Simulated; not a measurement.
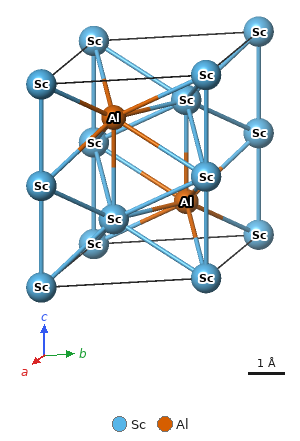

Normal modes of solid Sc₂Al, space group P6₃/mmc (No. 194), at the zone centre. The picture is a ball-and-stick view of the cell of the calculation, seen slightly off an axis.

The calculation used DFT LDA, scalar-relativistic, plane waves, PAW.

Input file:
```yaml
crystal:
  lattice:
    - [4.7952771199, 0.0, 0.0]
    - [-2.3976385599, 4.152831804, 0.0]
    - [0.0, 0.0, 6.0131978033]
  atoms:
    - { symbol: Sc, position: [0.0, 0.0, 0.0] }
    - { symbol: Sc, position: [0.0, 0.0, 0.5] }
    - { symbol: Sc, position: [0.3333333333, 0.6666666667, 0.75] }
    - { symbol: Sc, position: [0.6666666667, 0.3333333333, 0.25] }
    - { symbol: Al, position: [0.3333333333, 0.6666666667, 0.25] }
    - { symbol: Al, position: [0.6666666667, 0.3333333333, 0.75] }
basis:
  ecutwfc: 420
kpoints:
  mp_grid: { grid: [12, 12, 6] }
hamiltonian:
  xc: lda
scf:
  occupations: { method: fermi_dirac, width: 0.15 }
output:
  eigenvalues: true
phonons:
  method: dfpt
  eigenvectors: true
```

Command:
```bash
dft run input.yaml --threads 2 --pin off --max-ram 7168MiB --backend cpu --events-out ev --progress --plain --runs-dir out
```

The frequencies depend somewhat on the k-mesh and the smearing.

> Which optical modes does it have, at what frequencies, and is it stable there?

The calculation's cell holds 6 atoms, so there are 15 optical modes, in 10 levels. The optical modes span 2B₁g + 2E₂g + E₂u + 2A₂u + 2E₁u + B₂u. No level is unstable.

| level | symmetry | frequency (cm⁻¹) | activity |
| --- | --- | --- | --- |
| 1 | B₁g | 92 | silent |
| 2 | E₂g | 147 | Raman-active |
| 3 | E₂u | 168 | silent |
| 4 | A₂u | 206 | infrared-active |
| 5 | E₁u | 207 | infrared-active |
| 6 | B₁g | 233 | silent |
| 7 | A₂u | 235 | infrared-active |
| 8 | B₂u | 237 | silent |
| 9 | E₂g | 305 | Raman-active |
| 10 | E₁u | 312 | infrared-active |

In this calculation the crystal has no gap, so free carriers would screen its infrared response.

The displacement patterns (one member of each degenerate set), 6 of the levels:

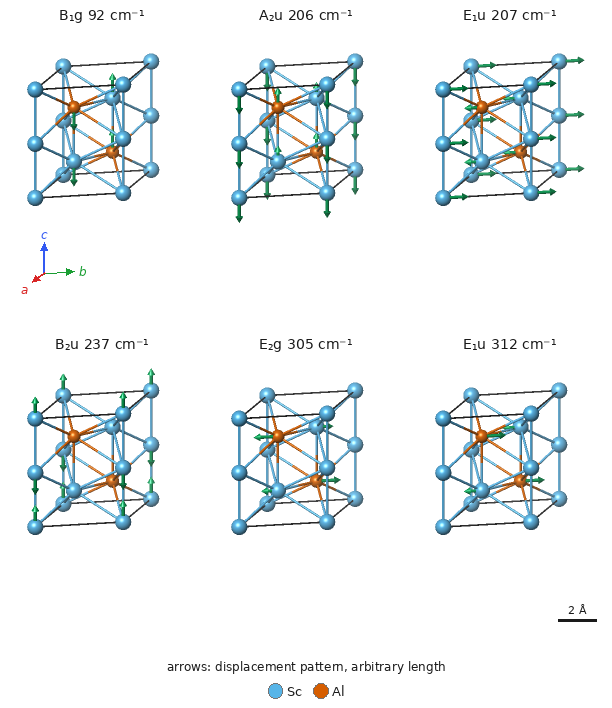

Cost: the LDA phonon run behind this needed 7.6 min (wall time) on 2 threads of Intel Xeon Platinum 8259CL (Skylake/Cascade Lake), with a peak memory of 3.5 GiB. The host was shared with other jobs. The program was a development build.
